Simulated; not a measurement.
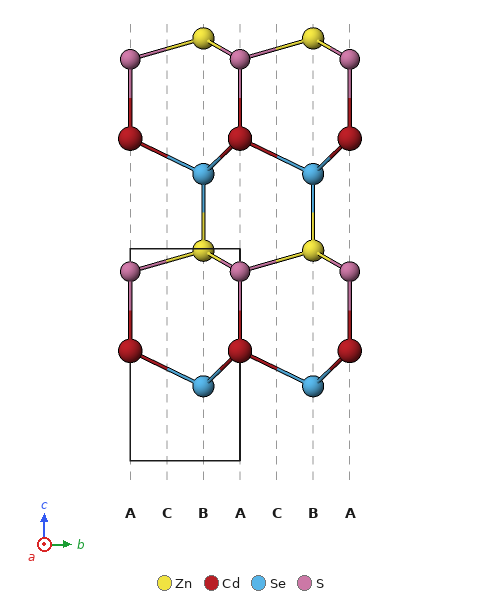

The picture looks along a close-packed row of the hexagonal mesh; c points upwards. The dashed lines mark the three columns A (0, 0), B (1/3, 2/3) and C (2/3, 1/3). The sequence starts with the first layer at or above the cell's origin.

ZnCdSeS (space group P3m1, No. 156). Coordinates: the input geometry of an electronic-structure calculation (not necessarily at equilibrium).

Q: List the layers of one repeat.

A: Se(B) – Cd(A) – S(A) – Zn(B) (four layers in 6.77 Å).

Q: How are the S and Se layers alone stacked?

A: S and Se layers alone: BA, the hexagonal close-packed type.

Q: Which positions between or in the S and Se layers do the other atoms fill?

A: Cd: one tetrahedral site; Zn: one tetrahedral site (per hexagonal cell).

The PBE single point behind this (4 atoms in its input) took 1.8 s (wall time) on 4 threads of Intel Xeon 6975P-C (Granite Rapids), with a peak memory of 0.47 GiB. The host was shared, so the time is rough. The program was a development build.
